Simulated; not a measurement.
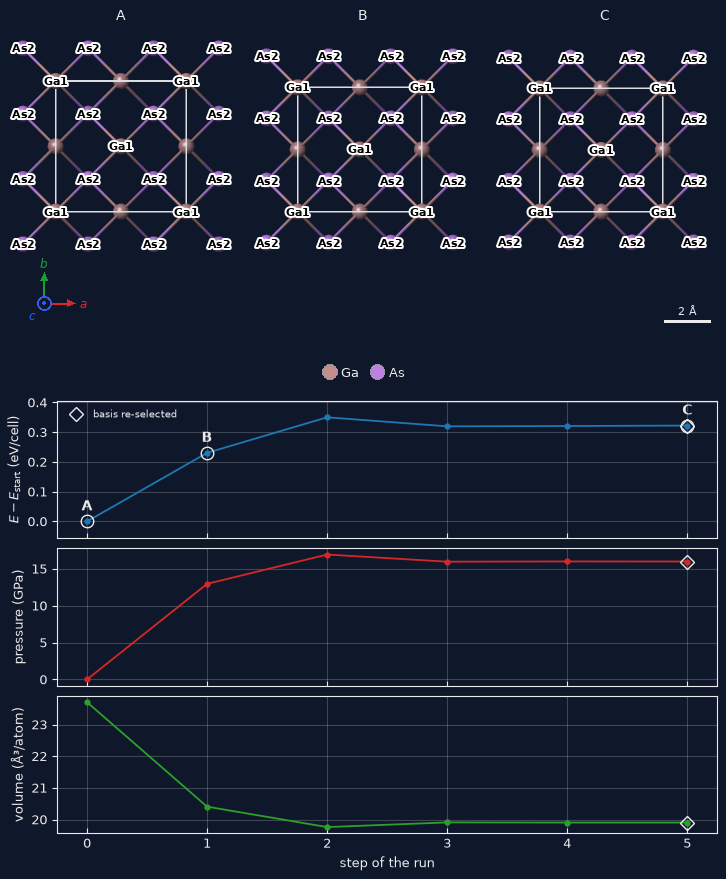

Frames of a relaxation of a crystal of GaAs (set up in F-43m), marked on the history of the run. The picture is a ball-and-stick view of the conventional cell (4 times the calculation's cell), seen along the c axis. Lengths and directions refer to the drawn axes.

Case: relaxed at 16 GPa.

Theory: DFT PBE, scalar-relativistic, plane waves, PAW.

Input file:
```yaml
crystal:
  lattice:
    - [0.0, 2.8726922662, 2.8726922662]
    - [2.8726922662, 0.0, 2.8726922662]
    - [2.8726922662, 2.8726922662, 0.0]
  atoms:
    - { symbol: Ga, position: [0.0, 0.0, 0.0] }
    - { symbol: As, position: [0.75, 0.75, 0.75] }
basis:
  ecutwfc: 420
kpoints:
  mp_grid: { grid: [12, 12, 12] }
hamiltonian:
  xc: pbe
scf:
  occupations: { method: gaussian, width: 0.02 }
output:
  forces: true
  stress: true
  eigenvalues: true
relax:
  adjacent_minimum: "off"
  f_tol: 0.001
  max_steps: 60
  cell: { stress_tol: 0.02, p_target: 16.0 }
```

Launched with:
```bash
dft run input.yaml --threads 1 --pin off --max-ram 3072MiB --backend cpu --events-out ev --progress --plain --runs-dir out
```

> Describe the path.

The energy rises by 0.322 eV per cell of the calculation in 4 accepted moves (5 points after the start). With the target pressure of 16 GPa, the enthalpy E + pV changes by −0.437 eV per cell of the calculation. All forces vanish by symmetry, so only the cell relaxes. The pressure goes from 0.00 to 15.99 GPa. The SCF was repeated once at an unchanged geometry on a basis and grid sized afresh for the cell, which shifted the energy by 1.5 meV per cell of the calculation at most. The atoms keep their places relative to the cell (all moves are under 0.005 Å). Cell: a = b = c 5.745 → 5.420 Å (−5.7 %). Volume −16.0 %. Near-neighbour distances that change, for instance: Ga1–As2 2.488 → 2.347 Å. The space group stays F-43m (No. 216). Cost: 67 s on 1 thread of AMD EPYC (Zen 3), on a shared host, peak memory 0.42 GiB. Energy changes below include the shifts from bases selected anew. From step 0 to 1: volume −13.9 %, energy +0.231 eV per cell of the calculation. From step 1 to 5: volume −2.5 %, energy +91.8 meV per cell of the calculation.

```tsv
step	E − E(0), meV/atom	pressure, GPa	volume, Å³/atom	note
0	0.00	0.00	23.706	
1	115.28	12.96	20.406	
2	175.08	16.94	19.761	
3	159.92	15.97	19.909	
4	160.45	16.00	19.904	
5	161.19	15.99	19.904	same geometry, new basis
```
